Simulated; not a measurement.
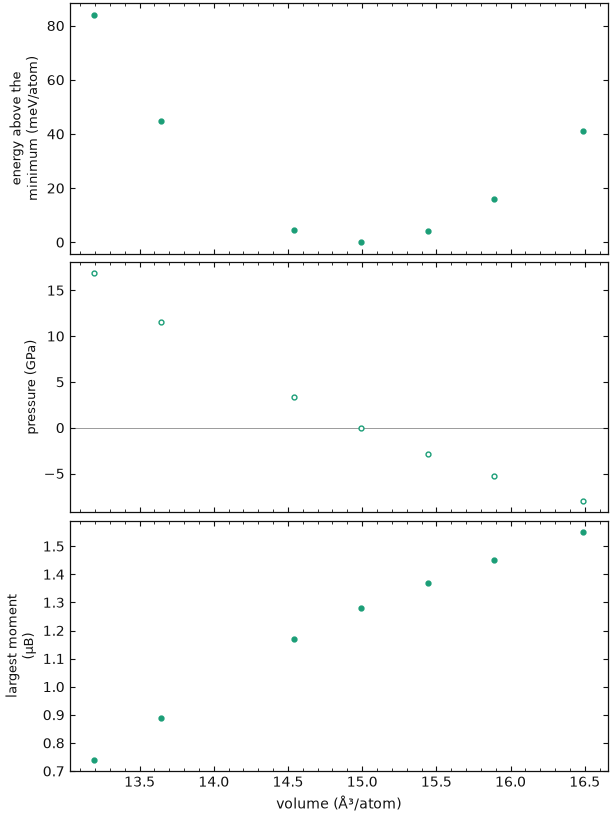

Plotted: energy above the minimum, pressure and largest moment against volume for Ti₂Co, space group Fd-3m (No. 227).

Structure:
```cif
data_structure
_symmetry_space_group_name_H-M 'P 1'
_symmetry_Int_Tables_number 1
_cell_length_a 5.0293
_cell_length_b 5.0293
_cell_length_c 5.0293
_cell_angle_alpha 60.000
_cell_angle_beta 60.000
_cell_angle_gamma 60.000
_cell_volume 89.95
loop_
_atom_site_label
_atom_site_type_symbol
_atom_site_fract_x
_atom_site_fract_y
_atom_site_fract_z
_atom_site_occupancy
Ti1 Ti 0.12500 0.12500 0.12500 1
Ti2 Ti 0.62500 0.12500 0.12500 1
Ti3 Ti 0.12500 0.12500 0.62500 1
Ti4 Ti 0.12500 0.62500 0.12500 1
Co1 Co 0.50000 0.50000 0.50000 1
Co2 Co 0.75000 0.75000 0.75000 1
```

Method: third-order Birch-Murnaghan fit to density functional energies at scaled volumes of the given relaxed cell, shape and atoms relaxed at each volume; energies count from the fitted minimum; plane waves with PAW datasets, Γ-centred k mesh. Level: PBE, collinear spin. The state reached is ferromagnetic.

wave cutoff 420 eV; k mesh 10×10×10; occupations Gaussian; smearing width 0.1 eV.

The point at volume 14.092 Å³/atom is left out of the plot. What does the calculation give there?

```json
{"volume (Å³/atom)": "14.092", "energy above the minimum (meV/atom)": "18.8", "pressure (GPa)": "7.12", "largest moment (μB)": "1.04"}
```

Wall-clock times with 6 atoms in the input, where recorded: PBE single point (7 runs), 26 to 30 s each; PBE cell relaxation, 83 s. They ran on one thread of Intel Xeon 6975P-C (Granite Rapids). Launch command: `dft run input.yaml --threads 1 --pin off --max-ram 2560MiB --backend cpu --events-out ev --progress --plain --runs-dir out`. Each time covers all that its run computed. The hosts were shared, and the program was a development build.
